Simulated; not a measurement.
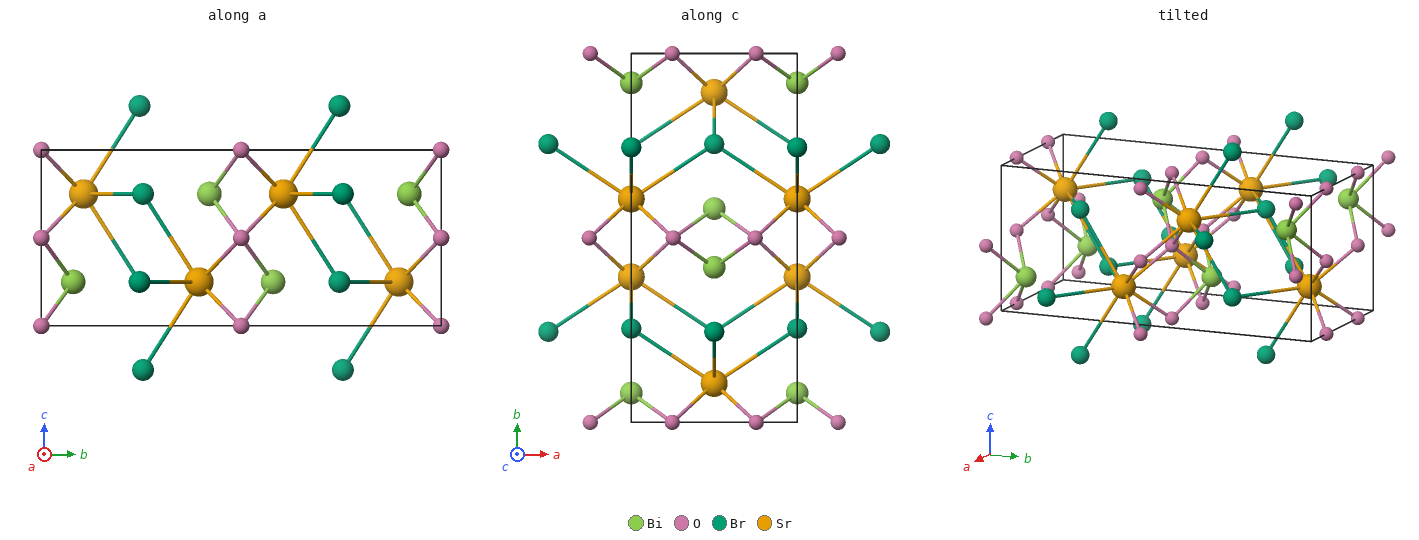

Structure drawing (ball-and-stick), viewed along the a axis, along the c axis and slightly off an axis. The wireframe shows the conventional unit cell. A few atoms beyond the faces are included.

Cell parameters: a = 5.796 Å, b = 12.887 Å, c = 5.674 Å, α = 90.00°, β = 90.00°, γ = 90.00°.

The bonds drawn are Bi–O up to 2.78 Å, Br–Sr up to 4.09 Å, O–Sr up to 3.09 Å (cut-off distances).

The composition is SrBiBrO₂.

Question: State the lattice type.

Answer: Base-centred orthorhombic.

Question: How many neighbours does Sr have, and of what kind?

Answer: Four O and four Br (about 2.5 Å to O, 3.4 to 3.5 Å to Br).

Question: Describe the bonded network.

Answer: With all bonds counted the structure is a three-dimensional framework. Leaving out the bonds to Sr, what remains is BiO2 chains along [001].

The structure is a structure as deposited in the Crystallography Open Database, scaled to 101.5 % of the listed volume; no relaxation was done. It went into a calculation with the program.

At this level of theory the cell isn't at rest (force components up to 1.1 eV/Å), so its distances can differ from those at equilibrium, the more so the softer the solid.

Timing: the run behind this (10 atoms in its input) took 97 s of wall time on one thread (processor not recorded). The program was a development build.
